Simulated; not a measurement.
# A series of single points on HfN

System: HfN (2 atoms in the cell).
Method: DFT LDA, scalar-relativistic, plane waves, PAW, no spin polarisation.

The 9 runs differ only in the geometry, by a shift of atoms along one path in a fixed cell. The shift s is measured from run 5: N2 moves along the Cartesian direction (0.58, −0.58, −0.58). The structure derives from a Materials Project entry.

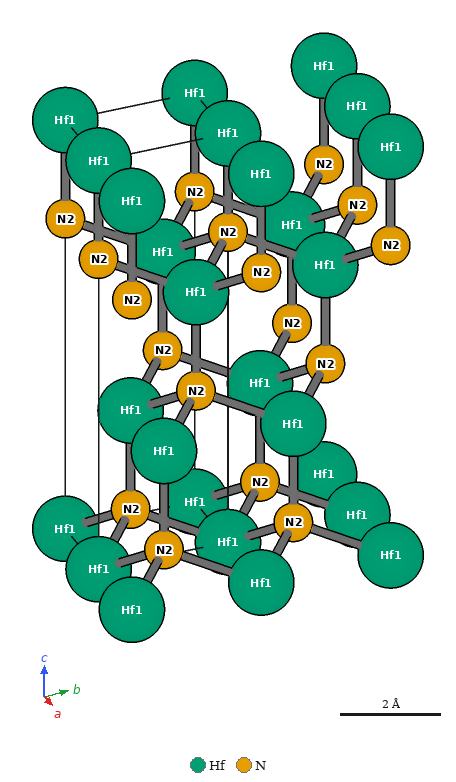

Figure 1. The structure of run 5 (ball-and-stick view of the cell 3 times as large as that of the calculation, set on its symmetry axes, repeated 2 × 2 × 1, seen slightly off an axis; atoms are numbered from 1 in the order of the input).

**Input of run 5**
```yaml
crystal:
  lattice:
    - [0.0, 2.454822, 2.454822]
    - [2.454822, 0.0, 2.454822]
    - [2.454822, 2.454822, 0.0]
  atoms:
    - { symbol: Hf, position: [0.0, 0.0, 0.0] }
    - { symbol: "N", position: [0.7235410937, 0.7588196354, 0.7588196354] }
basis:
  ecutwfc: 420
kpoints:
  mp_grid: { grid: [16, 16, 16] }
hamiltonian:
  xc: lda
scf:
  occupations: { method: gaussian, width: 0.15 }
output:
  forces: true
  stress: true
  eigenvalues: true
```

Command:
```bash
dft run input.yaml --threads 1 --pin off --max-ram 2560MiB --backend cpu --events-out ev --progress --plain --runs-dir out
```

Lattice vectors (Å) and fractional positions of run 5:
```
   0.000000    2.454822    2.454822
   2.454822    0.000000    2.454822
   2.454822    2.454822    0.000000
Hf  0.000000  0.000000  0.000000
N   0.723541  0.758820  0.758820
```

Run 2 differs from it as follows:
```diff
-    - { symbol: "N", position: [0.7235410937, 0.7588196354, 0.7588196354] }
+    - { symbol: "N", position: [0.8293767189, 0.7235410937, 0.7235410937] }
```

**Results, with one run withheld**

```tsv
run	shift s of N2 (Å)	free energy per atom, from the lowest run given (meV)	pressure (GPa)	force along the path (eV/Å)
1	−0.3750	168.14	−3.34	1.955
2	−0.3000	?	?	?
3	−0.2250	39.71	−7.72	1.332
4	−0.1500	0.00	−9.10	0.751
5	0.0000	2.64	−9.00	−0.951
6	0.0750	59.79	−7.00	−2.160
7	0.1500	169.43	−3.27	−3.754
8	0.1875	248.96	−0.64	−4.766
9	0.2250	349.39	2.57	−5.980
```

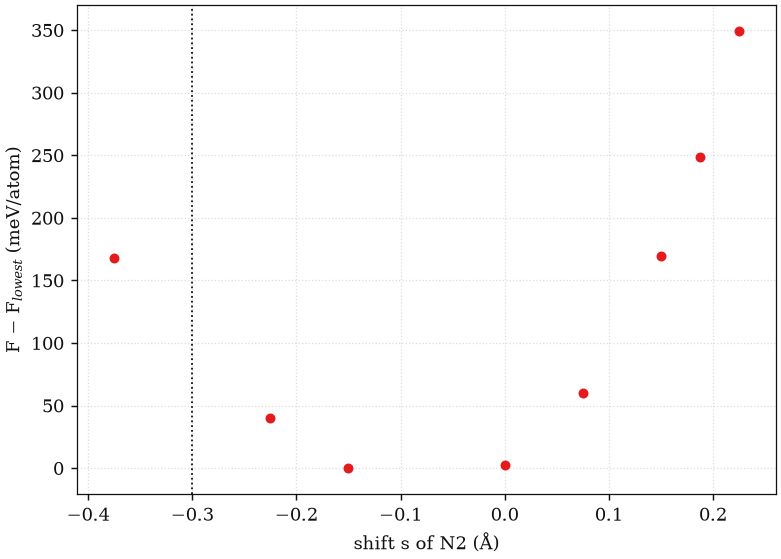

Figure 2. Free energy per atom of the runs given; the dotted line marks run 2.

What should run 2 give?

A cubic polynomial in the coordinate, fitted to the 8 runs given, misses them by at most 3.24 meV per atom. With x = s + 0.0141, it reads F = −6.8579 + 391.03 x + 3697.1 x² + 3532.9 x³ (meV per atom). At run 2 it gives 100.98 meV per atom, and the run itself gives 97.94. The slope of the fit gives a force −dF/ds of 1.713 eV/Å along the path (summed over the atoms that move), and the printed forces give 1.744 eV/Å. The fit has its minimum at s = −0.0717 Å.

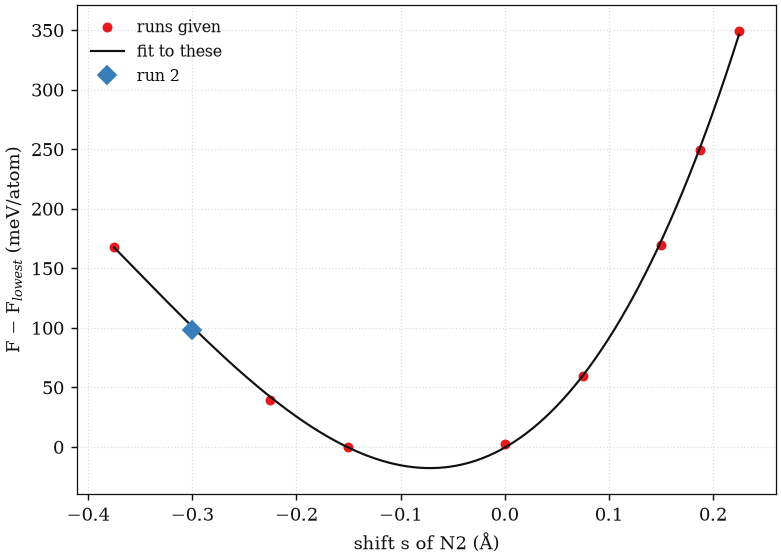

Figure 3. The fit and the withheld run.

**Output, shortened to warnings, some set-up lines, iterations and results (run 2)**
```
Basis set: ecut = 420 eV, 561 PW (Γ)
Symmetry: 6 space group operations
k-points: 417 of 4096 (time reversal used)
Initial density: superposition of atomic densities (neutral atoms: chi_scale 0, normalization atom), corrected by the library's trained network
[...]
SCF iter   1: F=—  HF=-15853.638707 eV  |F-HF|=—  |Δ(HF+E_count)|=         —  Δρ=1.46e-2  dr2=7.20e-2  ethr=1.77e-3  ⟨swp⟩=4.2  Hψ=32144  notcnv=0
SCF iter   2: F=—  HF=-15853.622924 eV  |F-HF|=—  |Δ(HF+E_count)|=   1.58e-2  Δρ=4.16e-3  dr2=3.93e-3  ethr=2.32e-4  ⟨swp⟩=1.1  Hψ=11719  notcnv=0  defer=8
SCF iter   3: F=—  HF=-15853.622300 eV  |F-HF|=—  |Δ(HF+E_count)|=   6.24e-4  Δρ=2.19e-3  dr2=1.14e-3  ethr=1.27e-5  ⟨swp⟩=2.6  Hψ=12977  notcnv=0  defer=8
SCF iter   4: F=—  HF=-15853.622161 eV  |F-HF|=—  |Δ(HF+E_count)|=   1.40e-4  Δρ=8.40e-4  dr2=1.86e-4  ethr=3.68e-6  ⟨swp⟩=2.2  Hψ=13994  notcnv=0  defer=8
SCF iter   5: F=—  HF=-15853.622073 eV  |F-HF|=—  |Δ(HF+E_count)|=   8.78e-5  Δρ=3.25e-4  dr2=3.02e-5  ethr=5.99e-7  ⟨swp⟩=2.7  Hψ=15635  notcnv=0  defer=8
SCF iter   6: F=—  HF=-15853.622072 eV  |F-HF|=—  |Δ(HF+E_count)|=   1.48e-6  Δρ=6.97e-5  dr2=2.01e-6  ethr=9.75e-8  ⟨swp⟩=3.0  Hψ=14562  notcnv=0  defer=8
SCF iter   7: F=—  HF=-15853.622072 eV  |F-HF|=—  |Δ(HF+E_count)|=   9.80e-8  Δρ=2.54e-5  dr2=1.72e-7  ethr=6.48e-9  ⟨swp⟩=2.0  Hψ=14369  notcnv=0  defer=8
SCF iter   8: F=-15853.622071 eV  HF=-15853.622071 eV  |F-HF|=4.46e-9  |Δ(HF+E_count)|=   5.08e-8  Δρ=5.92e-6  dr2=8.99e-9  ethr=3.23e-10  ⟨swp⟩=5.6  Hψ=31979  notcnv=0
SCF 1 converged in 8 iterations: F = -15853.622071 eV  dr2 = 8.99e-9
SCF converged after 8 iterations
Free energy (F): -15853.622071 eV
Harris-Foulkes:  -15853.622071 eV  (|F-HF|=4.46e-9)
Internal energy: -15853.612753 eV  (E = F + TS)
E sigma→0 (E₀):  -15853.617412 eV
Entropy (-TS):   -0.009319 eV (-4.659 meV/atom)
Fermi energy:    17.401242 eV
--- Per-component energies (eV) ---
  E_band       = -5.445997
  E_kinetic    = 554.065643
  E_local      = -5673.913780  (includes V_loc(G=0)·N_el)
  E_nonlocal   = -1184.842340
  E_hartree    = 2623.716457
  E_xc         = -356.742829
  E_vxc        = -342.249862  (∫ρ·V_xc dr)
  E_paw        = -6804.119751  (= ΣΔE_a)
  E_vpaw       = 1394.062541  (= ΣTr[D̂ρ^β])
  E_aug_tail   = 0.000090  (compensation charges beyond the density's cutoff)
  E_ewald      = -5014.313530
  E_core_change = 2.537287  (= ΣΔE_core)
  E_smearing   = -0.009319  (= −TS)
  E_closure    = 0.000000  (closes the sum)
  Σ components = -15853.622071   (vs F -15853.622071, Δ=0.00e0)
--- Forces (eV/Å), atoms counted from 1 ---
  atom   1  Hf    -1.00706319     1.00706319     1.00706319
  atom   2  N      1.00704256    -1.00704256    -1.00704256
  max |Σ_I F_I| component: 2.06e-5 eV/Å
--- Stress (GPa, compression-positive) ---
       -5.730201       4.518046       4.518046
        4.518046      -5.730201      -4.518046
        4.518046      -4.518046      -5.730201
  P = ⅓ Tr σ = -5.7302 GPa (-57.302 kbar)
```

Notes: Spin–orbit coupling is left out, which matters for Hf. The cell holds an odd number of electrons but the run has no spin polarisation.

Time and hardware: 9 timed runs behind this (LDA single point; inputs of 2 atoms) took 19 to 26 s of wall time each (median 20 s), on one thread of Intel Xeon at 2.7 GHz. The hosts were shared, so the times are rough. The program was a development build.
